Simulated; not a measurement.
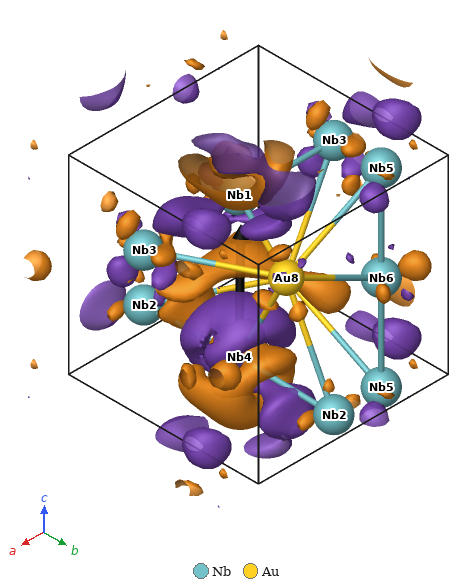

The picture shows: Nb₃Au. Nb4 was moved by 0.05 Å roughly along [−1 −1 2] in the axes of the cell drawn (arrow, not to scale). Change of the density less the rigid motion of the neutral atom's own density: orange surfaces at +0.003 and purple ones at −0.003 e/Å³, in the cell of the calculation (origin moved) seen along [111].

Space group Pm-3n; the calculation finds a residual pressure of about 2 GPa at this fixed cell.

All numbers below come from an electronic-structure code, DFT PBE, scalar-relativistic, plane waves, PAW.

Core electrons are frozen (PAW), so the fields are smoothed inside the atomic spheres.

```xyz
8
Lattice="5.2150 0.0000 0.0000 0.0000 5.2150 0.0000 0.0000 0.0000 5.2150" Properties=species:S:1:pos:R:3 pbc="T T T"
Nb    1.3037    0.0000    2.6075
Nb    2.6075    3.9112    0.0000
Nb    3.9112    0.0000    2.6075
Nb    2.5895    1.2869    0.0435
Nb    0.0000    2.6075    3.9112
Nb    0.0000    2.6075    1.3037
Au    0.0000    0.0000    0.0000
Au    2.6075    2.6075    2.6075
```

Q: Describe the electronic response.

A: About 0.09 e is rearranged in the cell. Outside the cores the largest gain lies at the edge of the masked core of Nb, and the largest loss lies there too, on other sides.

Q: How much does the computed force on the atom change?

A: The force on it changes by 0.30 eV/Å along the move, against it: a stiffness of about 6 eV/Å² for this sublattice shift.

Cost: of two timed runs behind this (inputs of 8 atoms), the shorter took 19 s of wall time and the longer 68 s, on 2 threads of Intel Xeon 6975P-C (Granite Rapids). Launch command: `dft run input.yaml --threads 2 --pin off --max-ram 5120MiB --backend cpu --events-out ev --progress --plain --runs-dir out`. The hosts were shared, so the times are rough. The program was a development build.
